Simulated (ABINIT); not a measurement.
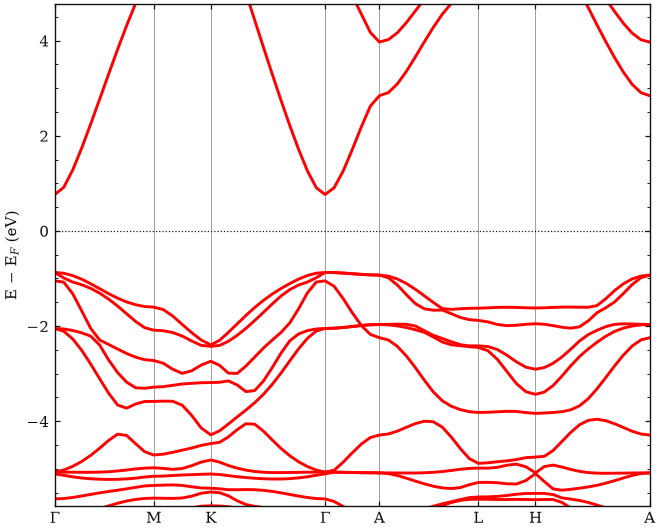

Band structure of MgZnO2, space group P3m1 (No. 156), 4 atoms in the cell (a = 3.306 Å, c = 5.209 Å (hexagonal axes)). ABINIT 10.8.3 (patched build); LDA, JTH PAW LDA v2.0, no spin polarisation, no spin-orbit coupling, 9×9×5 k mesh, 626 eV cutoff. Energies are counted from the Fermi level. The path runs straight from each named point to the next.

The material is gapped. The gap along this path is 1.64 eV and direct: both edges lie at Γ. At A the top valence band lies only 0.06 eV lower. Two bands meet at the valence-band top at Γ: it is doubly degenerate (spin aside). The next level lies only 0.18 eV lower. The direct gaps are 3.77 eV at A and 1.64 eV at Γ.

LDA, GGA and most meta-GGA functionals understate gaps. The cell is at −10 GPa in this functional. The cell comes from a database of computed structures, and whether it is the stable form of this composition wasn't checked.

The LDA band structure behind this (4 atoms in its input) needed 5.2 min on one thread of Arm Neoverse V1. The command was `abinit run.abi > log 2>&1`. The host was shared, so the time is rough.
